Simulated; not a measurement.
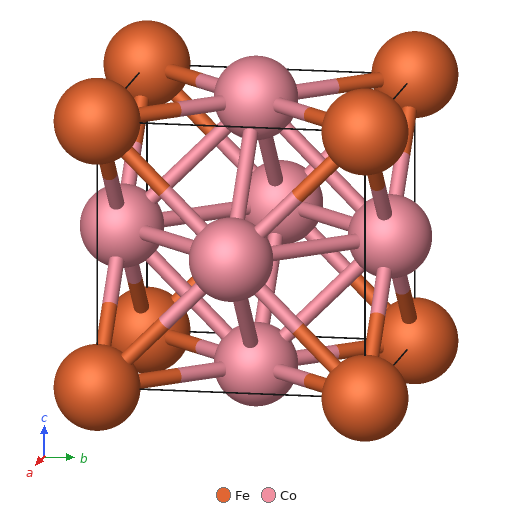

System: FeCo₃, space group Pm-3m (No. 221). The picture shows the cell.

The given structure:
```xyz
4
Lattice="3.5357 0.0000 0.0000 0.0000 3.5357 0.0000 0.0000 0.0000 3.5357" Properties=species:S:1:pos:R:3 pbc="T T T"
Fe    0.0000    0.0000    0.0000
Co    1.7679    1.7679    0.0000
Co    1.7679    0.0000    1.7679
Co    0.0000    1.7679    1.7679
```

How it was computed, with an electronic-structure code: several magnetic starts of one crystal ranked with cell and atoms relaxed in each order, signs over the magnetic atoms (u up, d down); plane-wave DFT of a periodic cell. Level: PBE.

cell charge 0 e; exact exchange fraction 0; dispersion correction none; potentials PAW default; wave cutoff 420 eV; k mesh 12x12x12; occupation rule Gaussian; occupation width 0.1 eV.

What does the calculation give for the energy above the lowest of each magnetic start? The cases: non-magnetic; ferromagnetic.

Among these starts the lowest is ferromagnetic; non-magnetic is 177 meV/atom higher. The largest site moment, in μB, is 0.000 for non-magnetic and 2.629 for ferromagnetic. The final order is non-magnetic for non-magnetic and ferromagnetic for ferromagnetic.

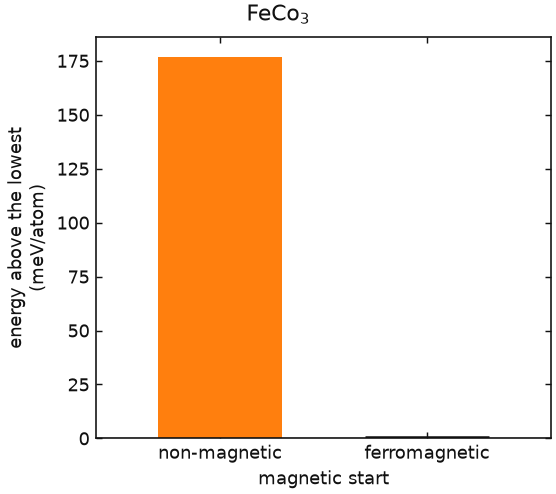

Of two timed runs behind this (PBE cell relaxation; inputs of 4 atoms), the shorter needed 48 s of wall time and the longer 87 s, on one thread of Intel Xeon Platinum 8259CL (Skylake/Cascade Lake). Launch command: `dft run input.yaml --threads 1 --pin off --max-ram 2560MiB --backend cpu --events-out ev --progress --plain --runs-dir out`. The hosts were shared, so the times are rough. The program was a development build.
